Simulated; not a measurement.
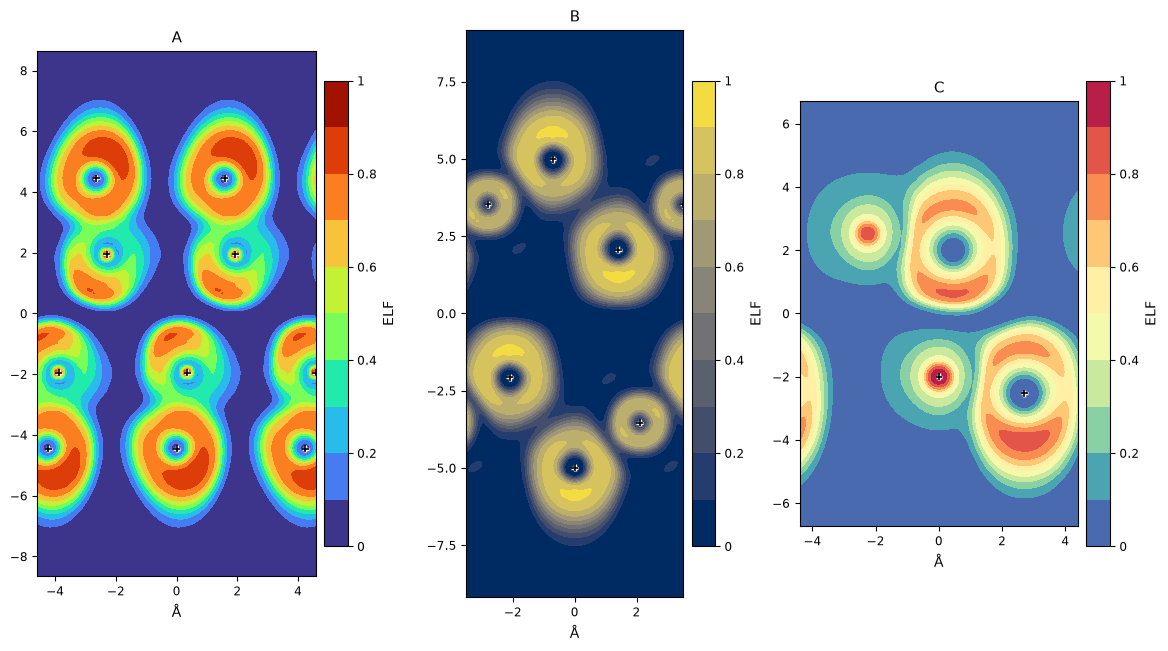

The ELF of 3 systems, each on a plane through atoms (crosses mark nuclei in the plane).

Level of theory: DFT PBE+D3(BJ), scalar-relativistic, plane waves, PAW.

System 1: GeSe (slab), the (100) plane of the calculation cell, a cut from vacuum to vacuum. A point of a scan over the structure, not its minimum; PAW files of the earlier set (soft_1).

```cif
data_structure
_symmetry_space_group_name_H-M 'P 1'
_symmetry_Int_Tables_number 1
_cell_length_a 3.9629
_cell_length_b 4.2335
_cell_length_c 22.7020
_cell_angle_alpha 90.000
_cell_angle_beta 90.000
_cell_angle_gamma 90.000
_cell_volume 380.87
loop_
_atom_site_label
_atom_site_type_symbol
_atom_site_fract_x
_atom_site_fract_y
_atom_site_fract_z
_atom_site_occupancy
Ge1 Ge 0.75000 0.59896 0.20214 1
Se1 Se 0.25000 0.01749 0.19822 1
Se2 Se 0.75000 0.51749 0.31279 1
Ge2 Ge 0.25000 0.09896 0.30888 1
Ge3 Ge 0.25000 0.47396 0.48013 1
Se3 Se 0.75000 0.89249 0.47621 1
Se4 Se 0.25000 0.39249 0.59079 1
Ge4 Ge 0.75000 0.97396 0.58687 1
```

System 2: CdTe (slab), the (110) plane of the calculation cell, a cut from vacuum to vacuum. A point of a scan over the structure, not its minimum; PAW files of the earlier set (soft_1).

System 3: ZrS$_{2}$ (slab), the (110) plane of the calculation cell, a cut from vacuum to vacuum. A point of a scan over the structure, not its minimum; PAW files of the earlier set (soft_1).

```yaml
crystal:
  lattice:
    - [3.64884, 0.00000, 0.00000]
    - [-1.82442, 3.15999, 0.00000]
    - [0.00000, 0.00000, 23.33430]
  atoms:
    - { symbol: S, position: [0.66667, 0.33333, 0.19285] }
    - { symbol: Zr, position: [0.00000, 0.00000, 0.25536] }
    - { symbol: S, position: [0.33333, 0.66667, 0.31786] }
    - { symbol: S, position: [0.88889, 0.11111, 0.49529] }
    - { symbol: Zr, position: [0.22222, 0.77778, 0.55779] }
    - { symbol: S, position: [0.55556, 0.44444, 0.62030] }
```

Which map belongs to which system?

Answer. Panel A is system 1, GeSe: the plane holds Se and Ge. Ge–Se (2.54 Å): the ELF is about 0.70 at the midpoint. Panel B is system 3, ZrS$_{2}$: the plane holds S and Zr. Zr–S (2.56 Å): the ELF peaks at about 0.85 in the valence shell of S, 0.8 Å from its nucleus, and is about 0.40 at the midpoint. Panel C is system 2, CdTe: the plane holds Cd and Te. Cd–Te (2.75 Å): the ELF is about 0.50 at the midpoint.

Timing: 3 timed runs behind this (PBE+D3(BJ) single point; inputs of 4 to 8 atoms) took 16 to 29 s of wall time each, on 1 to 2 threads of various Arm Neoverse and Intel Xeon processors. Launch command of the longest: `dft run input.yaml --threads 2 --pin off --max-ram 6144MiB --backend cpu --events-out ev --progress --plain --runs-dir out`. The hosts were shared, so the times are rough. The program was a development build.
